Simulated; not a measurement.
System: BH2 on a slab of content SnS₂.

Structure:
```xyz
12
Lattice="5.7999 0.0000 0.0000 0.0000 6.3562 0.0000 0.0000 0.0000 22.5046" Properties=species:S:1:pos:R:3 pbc="T T T"
Sn    0.0000    3.1781    8.5000
S     4.3217    5.2968    8.5000
S     1.4782    1.0594    8.5000
Sn    0.0000    0.0000   10.3348
S     4.3217    2.1187   10.3348
S     1.4782    4.2375   10.3348
Sn    0.0000    3.1781   12.3309
S     4.2509    5.2307   12.1469
S     1.5490    1.1255   12.1469
Sn    0.0000    0.0000   13.7319
S     4.5381    1.9480   14.2600
S     1.2618    4.4082   14.2600
```

Method: adsorption at several starting sites on a slab cut from the named crystal, one adsorbate a surface cell, the lower planes held, the adsorption energy counts from the clean slab and the free, spin-polarised adsorbate, negative where bound, plane waves with PAW datasets, Γ-centred k mesh. Level: PBE with D3(BJ), collinear spin.

```csv
setting,value
crystal formula,SnS2
crystal space group number,164
Miller index h,1
Miller index k,1
Miller index l,0
top plane,SnS2
bottom plane,SnS2
planes,4
surface cell,"(1, 1)"
slab thickness as cut,5.5 Å
vacuum,17 Å
surface area,36.87 Å²
wave cutoff,420 eV
k mesh,5×4×1
occupations,Gaussian
smearing width,0.05 eV
boundary,dipole corrected
adsorbate,BH2
```

Sites are named by a rule of distances and placed in fractions of the cell vectors a and b; the slab's top layers relax too; key: 1 = top site at (0.78, 0.31); 2 = hollow site at (0.67, 0.67).

Describe the result: the adsorption energy of each starting site.

The adsorbate slid sideways from no. 1 (by 1.8 Å) and no. 2 (by 2.0 Å). Among these starts the lowest is no. 1, at −4.201 eV; no. 2 is 0.422 eV higher.

```csv
starting site,adsorption energy (eV),height over highest slab atom (Å),lateral move (Å),dipole change (e Å)
no. 1,-4.201,1.077,1.77,0.117
no. 2,-3.779,-0.027,2.00,0.235
```

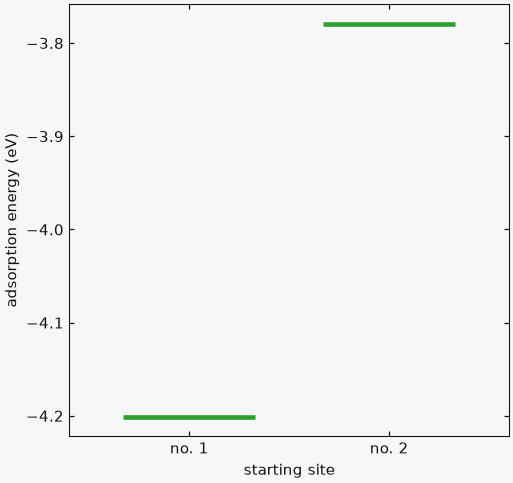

Limits of the calculation: a crossing between the sampled k points may be missed; bands overlap; odd k mesh can miss points on the zone edge; starting moments lost; xc potential rough in thin density.

Timing: 3 timed runs behind this (PBE+D3(BJ) relaxation; inputs of 12 to 15 atoms) took 36 s to 39 min of wall time each, on 4 threads of AMD EPYC 9R45 (Zen 5) or Intel Xeon Platinum 8259CL (Skylake/Cascade Lake). Launch command: `dft run input.yaml --threads 4 --pin off --max-ram 10240MiB --backend cpu --events-out ev --progress --plain --runs-dir out`. The hosts were shared, and the program was a development build.
